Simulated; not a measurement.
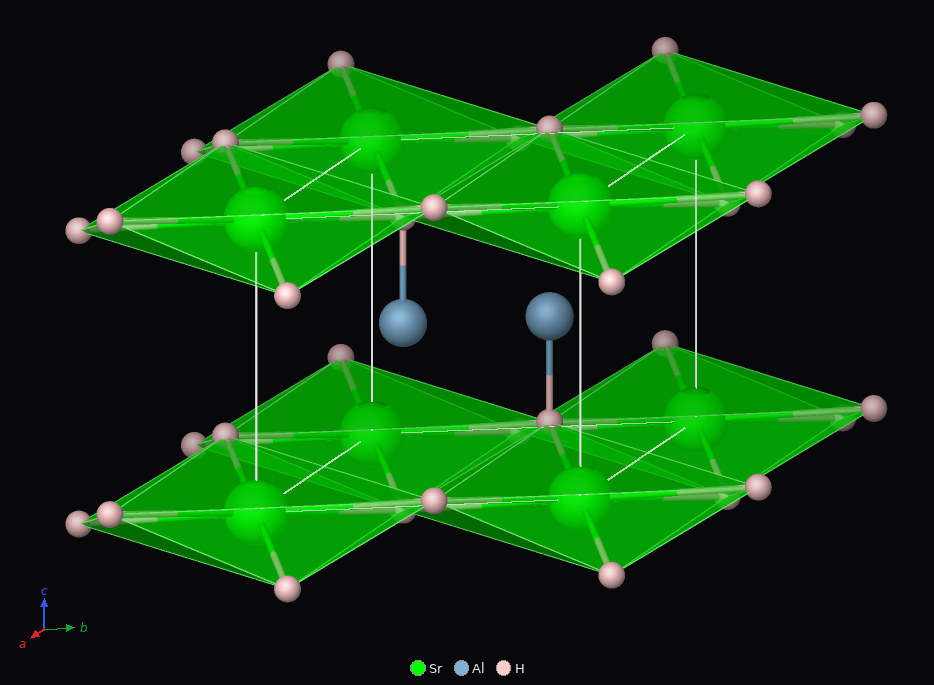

Drawn in the polyhedral manner and seen slightly off an axis. The lines enclose the conventional unit cell; boundary atoms appear with their images. Some atoms of the next cells are drawn as well.

SrAl$_{2}$H$_{2}$, space group P-3m1 (No. 164), a = 4.71 Å, b = 4.71 Å, c = 4.34 Å, α = 90.00°, β = 90.00°, γ = 120.00°.

Computational set-up: unnamed code, DFT r2SCAN, scalar-relativistic, plane waves, PAW, a kinetic-energy cutoff of 500 eV, k-point mesh 12×12×10, Gaussian smearing of 0.15 eV, no spin polarisation.

What does the calculation say: metal or gapped?

No gap: in this calculation bands cross the Fermi level.

What pressure does the calculation give for this cell?

The computed pressure is 1.1 GPa (compressed: it would expand). The stress isn't hydrostatic: its largest component is 11.1 GPa in size.

Provenance: a structure as deposited in the Crystallography Open Database. The cell was then strained or its atoms displaced on purpose. An electronic-structure calculation with the program was run on it.

At this level of theory the run's own cell isn't at rest (forces up to 1.3 eV/Å), so its distances can differ from those at equilibrium, the more so the softer the solid.

The r2SCAN single point behind this (5 atoms in its input) took 35 s (wall time) on one thread of Arm Neoverse V1, with a peak memory of 0.65 GiB. Launch command: `dft run input.yaml --threads 1 --pin off --max-ram 2560MiB --backend cpu --events-out ev --progress --plain --runs-dir out`. The host was shared with other jobs. The program was a development build.
